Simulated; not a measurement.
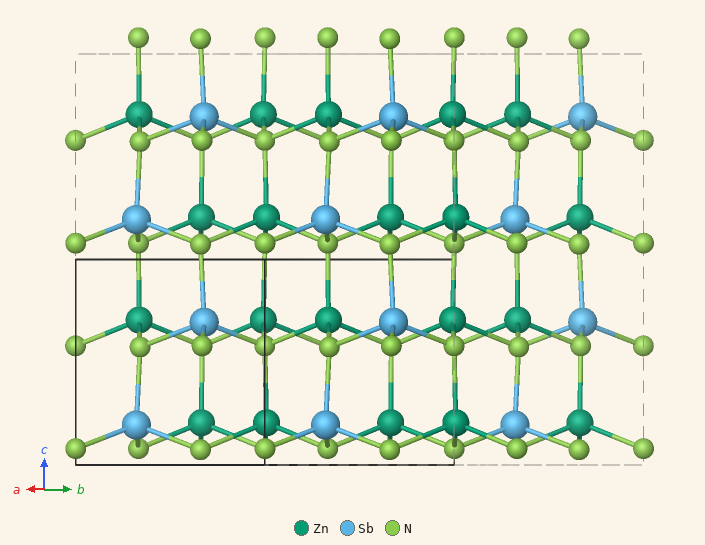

The figure gives a ball-and-stick picture of the atoms, viewed along [110]. Solid lines give the conventional unit cell, repeated here 1×2×2 times. A few atoms beyond the faces are included.

Lattice: a = 9.949 Å, b = 5.731 Å, c = 5.392 Å, α = 90.00°, β = 90.00°, γ = 90.00°.

The composition is Zn₂SbN₃.

What kind of lattice is this?

Base-centred orthorhombic.

Which atoms are bonded to Zn?

Four N in a tetrahedral arrangement at about 2.0 to 2.1 Å.

In how many dimensions do the bonds extend?

The bonds build a three-dimensional framework.

Origin of the cell: a structure listed in the Materials Project. The picture shows the end point of a geometry optimisation with the program, DFT, PBEsol, plane waves, PAW.

The PBEsol relaxation behind this (12 atoms in its input) took 56 s of wall time on 4 threads of Arm Neoverse V2, with a peak memory of 0.69 GiB. The host was shared with other jobs. The program was a development build.
